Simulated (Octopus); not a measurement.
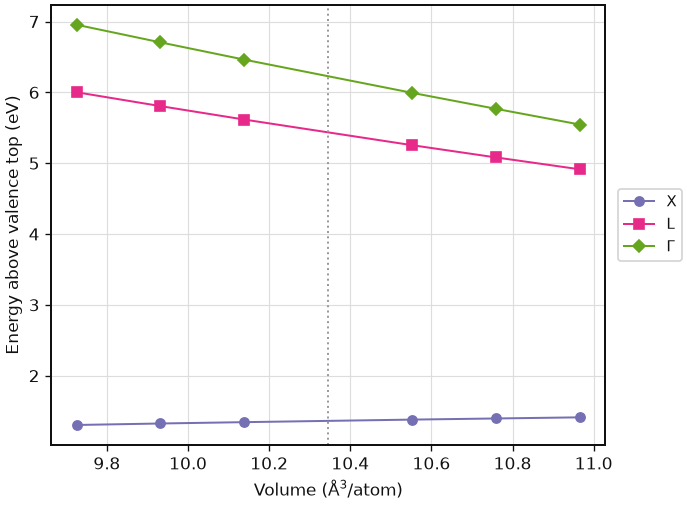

Lowest conduction level at each named k point, counted from the valence-band top at Γ. One run is left out (dotted line).

System: zincblende SiC, space group F-43m (No. 216), 2 atoms in the primitive cell. The cell is scaled uniformly. Method: PBE, pseudodojo_pbe (PseudoDojo 0.5, PBE), no spin polarisation, no spin-orbit coupling, 10×10×10 k mesh, Fermi-Dirac smearing of 0.05 eV (Octopus).

| volume | X (eV) | L (eV) | Γ (eV) |
| --- | --- | --- | --- |
| 9.73 Å³/atom | 1.30 | 6.00 | 6.96 |
| 9.93 Å³/atom | 1.33 | 5.81 | 6.71 |
| 10.14 Å³/atom | 1.34 | 5.62 | 6.46 |
| 10.55 Å³/atom | 1.38 | 5.25 | 5.99 |
| 10.76 Å³/atom | 1.40 | 5.08 | 5.77 |
| 10.97 Å³/atom | 1.41 | 4.91 | 5.54 |

What does the missing run, at 10.35 Å³/atom, give?

Answer. Fits through the other points against the logarithm of the volume give 1.36 eV at X, 5.44 eV at L and 6.23 eV at Γ (straight lines). The run itself gives 1.36, 5.43 and 6.22 eV, within 0.01 eV of the estimates.

LDA, GGA and most meta-GGA functionals understate gaps.

Run times: 7 timed runs behind this (PBE equation of state; inputs of 2 atoms) took 2.8 to 3.1 min of wall time each (median 2.9 min), on one thread of Intel Xeon at 2.7 GHz. Launch command: `OMP_NUM_THREADS=1 octopus > out.log`. The hosts were shared with other jobs, which can slow a run.
